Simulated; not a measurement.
Ag

The calculation's input:

```
crystal:
  lattice:
    - [1.3755317178, 0.7941636076, 6.731526688]
    - [-1.3755317178, 0.7941636076, 6.731526688]
    - [0.0, -1.5883272151, 6.731526688]
  atoms:
    - { symbol: Ag, position: [0.0, 0.0, 0.0] }
    - { symbol: Ag, position: [0.7776776049, 0.7776776049, 0.7776776049] }
    - { symbol: Ag, position: [0.2223223951, 0.2223223951, 0.2223223951] }
basis:
  ecutwfc: 420
kpoints:
  mp_grid: { grid: [18, 18, 18] }
hamiltonian:
  xc: pbesol
scf:
  occupations: { method: gaussian, width: 0.1 }
output:
  forces: true
  stress: true
  eigenvalues: true
  write_density: true
  write_potential: true
  elf: true
  volumetric_format: npy
relax:
  adjacent_minimum: "off"
  f_tol: 0.008
  max_steps: 50
  cell: { stress_tol: 0.08, p_target: 20.0 }
```

Command:

```sh
dft run input.yaml --threads 1 --pin off --max-ram 2560MiB --backend cpu --events-out ev --progress --plain --runs-dir out
```

Below, planes, directions and counts refer to the conventional cell (a = 2.76 Å, b = 2.76 Å, c = 20.23 Å, α = 90.00°, β = 90.00°, γ = 120.00°).

The fields are those of the run's last geometry, not of the input's.

Space group R-3m; a structure from a database of computed crystals, not necessarily the ambient phase; computed pressure about 20 GPa in this cell; computed without spin polarisation.

All numbers below come from DFT PBEsol, scalar-relativistic, plane waves, PAW.

Predict the valence pseudo-density and electron localisation function between the atoms.

Ag–Ag (2.76 Å): the density is about 0.28 e/Å³ at the midpoint; the ELF is about 0.20 at the midpoint (no shared electron pair shows on this line).

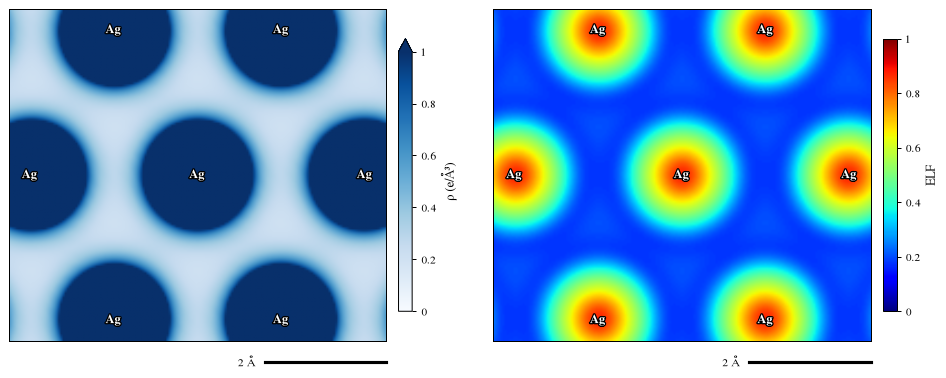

Computed valence pseudo-density and electron localisation function on the (001) plane of the conventional cell, in this order. 

Core electrons are frozen (PAW), and the valence fields are smoothed inside the atomic spheres.

Cost: the run behind this (3 atoms in its input) took 56 s (wall time) on one thread of AMD EPYC 9R45 (Zen 5), with a peak memory of 0.91 GiB. The host was shared, and the program was a development build.
